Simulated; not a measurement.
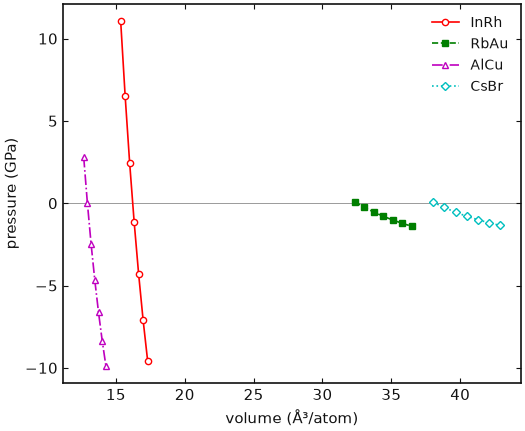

The figure shows the pressure against volume, with one curve for each compound, for AlCu, CsBr, InRh and RbAu (all in space group Pm-3m (No. 221)).

Computed with an electronic-structure code: all-electron LAPW DFT, no spin polarisation; energies at scaled volumes of the given cell, shape and fractions fixed, counted from the fit's minimum, third-order Birch-Murnaghan fit. Level: PBEsol.

```csv
setting,value
occupations,Fermi–Dirac
smearing width,0.05 eV
potentials,"all electron LAPW, scalar relativistic"
```

Settings that differ: InRh: k mesh 8×8×8; RbAu: k mesh 7×7×7; AlCu: k mesh 9×9×9; CsBr: k mesh 6×6×6.

Q: Order the curves by fitted equilibrium volume, smallest first.

A: AlCu 12.928, InRh 16.215, RbAu 32.524, CsBr 38.176 Å³/atom.

Q: For InRh: read off the course of the pressure.

A: It falls from 11.08 GPa at volume 15.34 Å³/atom to −9.57 GPa at 17.30 Å³/atom, and changes sign near 16.22 Å³/atom.

Limits of the calculation: the fit and the printed pressures may not fully agree, or the minimum may lie near the end of the range (CsBr); spin-orbit coupling left out, heavy elements (RbAu).

The computed values:

InRh:
```csv
volume (Å³/atom),pressure (GPa)
15.34,11.08
15.67,6.51
16.00,2.45
16.32,-1.13
16.65,-4.31
16.98,-7.11
17.30,-9.57
```

RbAu:
```csv
volume (Å³/atom),pressure (GPa)
32.35,0.09
33.03,-0.24
33.72,-0.54
34.41,-0.79
35.10,-1.02
35.79,-1.22
36.47,-1.40
```

AlCu:
```csv
volume (Å³/atom),pressure (GPa)
12.66,2.82
12.93,0.01
13.20,-2.48
13.47,-4.68
13.74,-6.63
14.01,-8.36
14.27,-9.90
```

CsBr:
```csv
volume (Å³/atom),pressure (GPa)
38.04,0.06
38.85,-0.26
39.66,-0.55
40.47,-0.79
41.28,-1.00
42.09,-1.19
42.90,-1.35
```

Timing: 4 timed runs behind this (PBEsol equation of state; inputs of 2 atoms) needed 40 to 88 s of wall time each, on one thread of Intel Xeon at 2.7 GHz. The hosts were shared, and the program was a development build.
